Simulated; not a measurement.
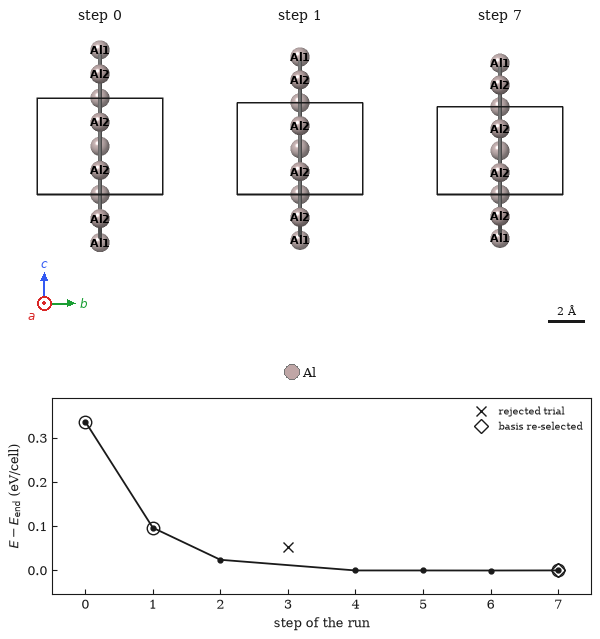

Frames of a relaxation of a wire of composition Al, marked on the history of the run. A ball-and-stick model of the 2 repeat of the cell, with the vacuum cut short, seen along the a axis.

Case: strip chain of atoms.

Computed with DFT r2SCAN, scalar-relativistic, plane waves, PAW. Set-up: plane-wave cutoff 500 eV; k-point mesh 1 × 1 × 24; occupations gaussian; smearing width 0.05 eV; collinear spin; cell relaxed at fixed a, b, alpha, beta, gamma; force threshold 0.01 eV/Å; at most 45 steps.

### Describe the path.

The largest moves relative to the structure's centre, 0.036 Å, are those of Al1 and Al2. Along the periodic axis the drawn cell goes c 5.386 → 4.894 Å (−9.1 %). Among the contacts that change: Al1–Al1 2.693 → 2.447 Å. Bond angles that change, for instance: Al1–Al1–Al2 120.5° → 117.4°, Al1–Al1–Al2 59.5° → 62.6°. Over 5 accepted moves (7 points after the start) the energy falls by 0.337 eV per cell of the calculation. Largest force component: 0.099 eV/Å at the start, under 0.0001 eV/Å at the end. The line search rejected the trial step at point 3 of the run, counted from 0. At 1 point the geometry stayed and the basis and grid were re-selected for the new cell (energy shift of 0.2 meV per cell of the calculation at most each time). The program noted that the starting moments weren't kept. Cost: 2.6 min on 2 threads of Arm Neoverse V1 (shared host), peak memory 1 GiB. Energy changes below include the shifts from bases selected anew. From step 0 to 1: Al atoms move most (0.03 Å), energy −0.241 eV per cell of the calculation. From step 1 to 7: energy −96.7 meV per cell of the calculation.

| step | E − E(0), meV/atom | largest force component, eV/Å | note |
| --- | --- | --- | --- |
| 0 | 0.00 | 0.0989 |  |
| 1 | -120.29 | 0.0118 |  |
| 2 | -156.61 | 0.5035 |  |
| 3 | -141.59 | 0.4864 | rejected |
| 4 | -168.71 | 0.0059 |  |
| 5 | -168.72 | 0.0038 |  |
| 6 | -168.76 | 0.0001 |  |
| 7 | -168.65 | 0.0000 | same geometry, new basis |

Limits of the set-up: the k-point mesh may be coarse for a cell with partly filled bands.
